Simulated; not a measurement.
**Run report: SnS$_{2}$, field-gradient calculation**

The run: field-gradient calculation of SnS$_{2}$ (P-3m1, 3 atoms in the cell). Method and program: DFT, PBE, plane waves, PAW, no spin polarisation.

Figures and captions count atoms from 1; the log counts them from 0 in places.

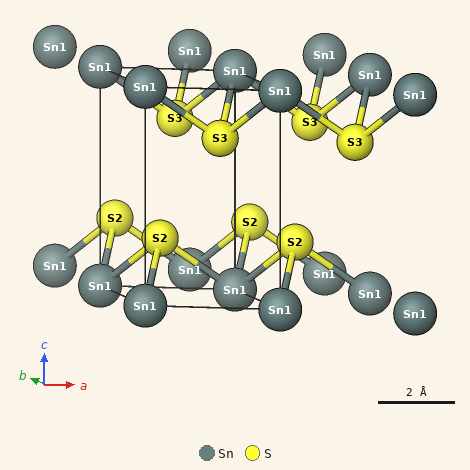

*The structure (ball-and-stick view of the cell of the calculation, repeated 2 × 2 × 1, seen slightly off an axis; atoms are numbered from 1 in the order of the input).*

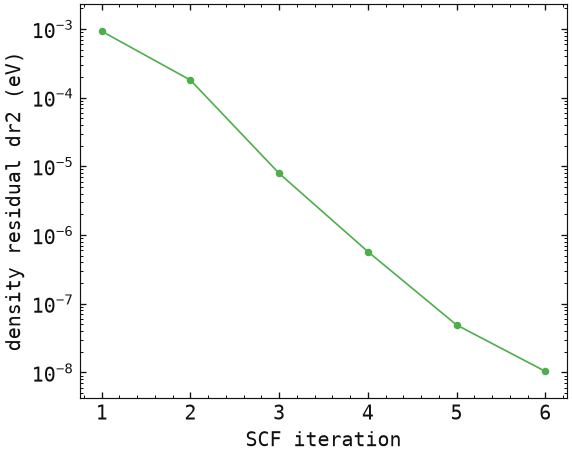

*Convergence of the self-consistent field: density residual dr2 against the SCF iteration.*

The residual falls at every step.

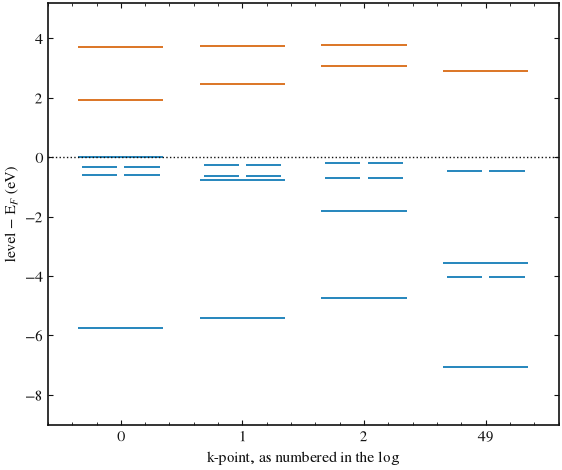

*Kohn–Sham levels near the Fermi level (dotted) at the few k-points that the log prints; levels within 0.02 eV of each other stand side by side.*

Among these points the highest filled and lowest empty levels are 1.94 eV apart; the gap on the full mesh, 1.39 eV, has an edge at a point that isn't printed.

These pictures come from the run below.

### Input file
```yaml
crystal:
  lattice:
    - [3.639, 0.0, 0.0]
    - [-1.8195, 3.1514664444, 0.0]
    - [0.0, 0.0, 5.868]
  atoms:
    - { symbol: Sn, position: [0.0, 0.0, 0.0] }
    - { symbol: S, position: [0.3333333333, 0.6666666667, 0.253558753] }
    - { symbol: S, position: [0.6666666667, 0.3333333333, 0.746441247] }
kpoints:
  mp_grid: { grid: [9, 9, 5] }
scf:
  occupations: { method: tetrahedron_uncorrected }
  algorithm: density_mixing
  eigensolver: { kind: davidson }
hamiltonian:
  xc: pbe
  pseudopotentials: { kind: paw, frozen_core: stored }
output:
  forces: true
  stress: true
  populations: true
  efg: { quadrupole_moments_barn: { Sn: -0.132, S: -0.0694 } }
basis:
  precision: f64
```

Launch command:
```bash
dft run input.yaml --threads 1 --pin off --max-ram 3072MiB --backend cpu --events-out ev --progress --plain --runs-dir out
```

### The program's output
```
Sn: output.efg is read without spin–orbit coupling, which moves field gradients at and beside such atoms by some per cent and up to a factor of two; PAW files take it under magnetization.noncollinear and magnetization.spin_orbit
Engine: dft, x86_64-unknown-linux-gnu
Pseudopotentials: kind: paw
Pseudopotential: Sn, paw, valence charge 14, recommended cutoff 420 eV (normal), Sn.paw
Pseudopotential: S, paw, valence charge 6, recommended cutoff 420 eV (normal), S.paw
Functional definition: PBE
  parameter kappa = 0.804
  parameter beta = 0.06672455060314922
  exchange = pbe_x(kappa = kappa, mu = beta*pi^2/3)
  correlation = pbe_c(beta = beta)
davidson cushion auto → on  (no smearing: the cushion is to keep the highest requested band from converging to the state above it; pin scf.eigensolver.cushion to override)
Crystal: 3 atoms, lattice volume = 67.295 Å³
Basis set: ecut = 420 eV, 1315 PW (Γ), exchange–correlation on 50×50×80 points (8 copies of the dense FFT grid, shifted against one another)
Bands: 17, of which v1, the nominal top of the filled ones, is band 13 counted from 1 (12 counted from 0)
Symmetry: 12 space group operations
Space group: P-3m1 (ITA 164), of the structure as read, at distance tolerance 4.1e-5 Å
k-points: 50 of 405
Non-local potential: Sn, projectors of the file, l = 0: 2, l = 1: 2, l = 2: 2, l = 3: 2
Non-local potential: S, projectors of the file, l = 0: 2, l = 1: 2, l = 2: 2
PAW form: soft (Blöchl's): semilocal exchange-correlation on the pseudo side does not see the compensation charge
PAW one-centre angular grid: Sn, 590 points (default); XC on 64 Gauss nodes
PAW one-centre angular grid: S, 110 points (default); XC on 64 Gauss nodes
Initial density: superposition of atomic densities (neutral atoms: chi_scale 0, normalization atom), corrected by the library's trained network
Initial wavefunctions: pseudopotential atomic-orbital guess
Functional: x = pbe(κ = 0.804, μ = 0.2195149727645171), c = pbe(β = 0.06672455060314922)
SCF iter   1: F=—  HF=-7829.403931 eV  |F-HF|=—  |Δ(HF+E_count)|=         —  Δρ=1.10e-3  dr2=9.26e-4  ethr=1.77e-3  ⟨swp⟩=7.8  Hψ=4036  notcnv=0
preconditioner: auto → Resta (q_TF=auto, 2.328 Å⁻¹)  ε∞=3.1  [insulator: Δε(μ)=1.387 eV  Ē_g=16.074 eV  n_scr=22 (ndim 8)  ℏωp=23.1 eV  f_vac=0.019  ε∞_Penn≈3.1]
SCF iter   2: F=—  HF=-7829.404485 eV  |F-HF|=—  |Δ(HF+E_count)|=   5.54e-4  Δρ=6.06e-4  dr2=1.80e-4  ethr=3.56e-6  ⟨swp⟩=5.9  Hψ=3430  notcnv=0  defer=21
iter 3 solved again at ethr=3.06e-8 eV; its pass at ethr=6.91e-7 eV (dr2=7.95e-6 eV) is discarded
SCF iter   3: F=—  HF=-7829.404666 eV  |F-HF|=—  |Δ(HF+E_count)|=   1.81e-4  Δρ=1.37e-4  dr2=7.91e-6  ethr=3.06e-8  ⟨swp⟩=3.7  Hψ=4675  notcnv=0  defer=2
SCF iter   4: F=—  HF=-7829.404734 eV  |F-HF|=—  |Δ(HF+E_count)|=   6.74e-5  Δρ=2.22e-5  dr2=5.75e-7  ethr=3.04e-8  ⟨swp⟩=3.0  Hψ=2296  notcnv=0
iter 5 did not close the SCF: its close was put off for the readings that it lacked (scf_convergence_deferred on its scf_iter line)
SCF iter   5: F=-7829.404734 eV  HF=-7829.404734 eV  |F-HF|=5.11e-8  |Δ(HF+E_count)|=   2.98e-7  Δρ=7.10e-6  dr2=4.92e-8  ethr=2.21e-9  ⟨swp⟩=3.1  Hψ=2384  notcnv=0
SCF iter   6: F=-7829.404734 eV  HF=-7829.404734 eV  |F-HF|=6.62e-9  |Δ(HF+E_count)|=   7.29e-8  Δρ=3.12e-6  dr2=1.04e-8  ethr=1.89e-10  ⟨swp⟩=4.1  Hψ=2911  notcnv=0
SCF 1 converged in 6 iterations: F = -7829.404734 eV  dr2 = 1.04e-8
  Residual-converged pass: ⟨swp⟩=2.9  Hψ=1829  notcnv=0  max |occ|·‖R‖ = 6.6e-6 eV (tolerance 6.7e-6 eV)  dr2=1.05e-8  dr2_onsite=2.69e-9  max |Δocc| = 0.0e0
  greatest PAW one-centre occupation: 0.993 electrons in one spin orbital (limit 2), on the Sn atom at site 0 (counted from 0), in its partial waves of l = 2
SCF converged after 6 iterations
Free energy (F): -7829.404734 eV
Harris-Foulkes:  -7829.404734 eV  (|F-HF|=6.62e-9)
Internal energy: -7829.404734 eV  (E = F + TS)
E sigma→0 (E₀):  -7829.404734 eV
Fermi energy:    6.652008 eV
--- Per-component energies (eV) ---
  E_band       = -115.588815
  E_kinetic    = 401.110148
  E_local      = -1559.592994  (includes V_loc(G=0)·N_el)
  E_nonlocal   = 27.091109
  E_hartree    = 829.957874
  E_xc         = -574.979405
  E_vxc        = -269.124635  (∫ρ·V_xc dr)
  E_paw        = -5343.283409  (= ΣΔE_a)
  E_vpaw       = -374.991763  (= ΣTr[D̂ρ^β])
  E_aug_tail   = 0.000003  (compensation charges beyond the density's cutoff)
  E_ewald      = -1609.708059
  E_smearing   = -0.000000  (= −TS)
  E_closure    = 0.000000  (closes the sum)
  Σ components = -7829.404734   (vs F -7829.404734, Δ=0.00e0)
--- Forces (eV/Å), atoms counted from 1 ---
  atom   1  Sn     0.00000000    -0.00000000     0.00000000
  atom   2  S      0.00000000     0.00000000     0.00649533
  atom   3  S      0.00000000    -0.00000000    -0.00649533
  max |Σ_I F_I| component: 3.33e-31 eV/Å
--- Stress (GPa, compression-positive) ---
        3.728867       0.000000       0.000000
        0.000000       3.728867       0.000000
        0.000000       0.000000       2.533622
  P = ⅓ Tr σ = 3.3305 GPa (33.305 kbar)
--- PAW observables at the nuclei: V_zz in 10²¹ V/m², potentials from the cell's mean, atoms counted from 1 ---
  atom   1  Sn V_zz =    +0.782732   η = 0.0000   by run symmetry: allowed   C_q = -2.4983 MHz
            electrostatic potential = -8169.815708 V   contact ρ = none
  atom   2  S  V_zz =    -3.812922   η = -0.0000   by run symmetry: allowed   C_q = +6.3984 MHz
            electrostatic potential = -1634.338664 V   contact ρ = none
  atom   3  S  V_zz =    -3.812922   η = 0.0000   by run symmetry: allowed   C_q = +6.3984 MHz
            electrostatic potential = -1634.338664 V   contact ρ = none
--- Band table (eV; the first three rows and the last of 50) ---
  k-point 0: bands = ["-14.2965", "-14.2965", "-14.2508", "-14.2243", "-14.2243", "-7.1552", "-5.1094", "0.9105", "6.0578", "6.0578", "6.3123", "6.3123", "6.6437", "8.5845", "10.3548", "12.1241", "12.1241"]
  k-point 1: bands = ["-14.2965", "-14.2965", "-14.2507", "-14.2243", "-14.2243", "-7.0967", "-5.2450", "1.2343", "5.8936", "6.0140", "6.0140", "6.3745", "6.3745", "9.1293", "10.3850", "12.0246", "12.0246"]
  k-point 2: bands = ["-14.2964", "-14.2964", "-14.2505", "-14.2243", "-14.2243", "-6.9855", "-5.4724", "1.8972", "4.8366", "5.9654", "5.9654", "6.4537", "6.4537", "9.7201", "10.4239", "11.8735", "11.8735"]
  k-point 49: bands = ["-14.3165", "-14.3165", "-14.2269", "-14.2269", "-14.1980", "-4.6555", "-4.6555", "-0.4079", "2.6111", "2.6111", "3.0873", "6.1944", "6.1944", "9.5414", "12.0312", "12.0312", "13.7332"]
--- Löwdin populations: 3 sites ---
  site symbol       q [e]
     0     Sn     13.2078
     1      S      6.3223
     2      S      6.3223
  spilling = 0.005674 (of n_electrons = 26.000000)
```

### File populations.tsv
```
# site	symbol	l	j	q
# orbitals = lowdin
# n_electrons = 26.000000
# spilling = 0.005674
0	Sn	0_5S	-	1.223127
0	Sn	1_5P	-	1.986956
0	Sn	2_4D	-	9.997764
1	S	0_3S	-	1.789832
1	S	1_3P	-	4.532479
2	S	0_3S	-	1.789832
2	S	1_3P	-	4.532479
```

### Results in brief

```csv
quantity,value
outcome,converged
space group (tolerance 0.01 Å),P-3m1 (164)
electrons treated,26
free energy,−7829.4047 eV
Fermi energy,6.652 eV
gap on the k-point mesh,1.39 eV
pressure,3.33 GPa
field gradient V_zz (10²¹ V/m²),"Sn 0.78, S −3.81, S −3.81"
"largest force (length of the vector), held atoms and coordinates included",0.006 eV/Å
hardware,"1 thread of Intel Xeon (Granite Rapids), 64 GiB of memory available, shared host"
wall time,3.6 s
peak memory,0.37 GiB
```

### Notes

Settings chosen away from the usual ones: scf.algorithm = "density_mixing", scf.eigensolver.kind = "davidson", basis.precision = "f64", scf.occupations.width = null, scf.occupations.method = "tetrahedron_uncorrected". Warnings of the run: the field gradients leave out spin–orbit coupling.
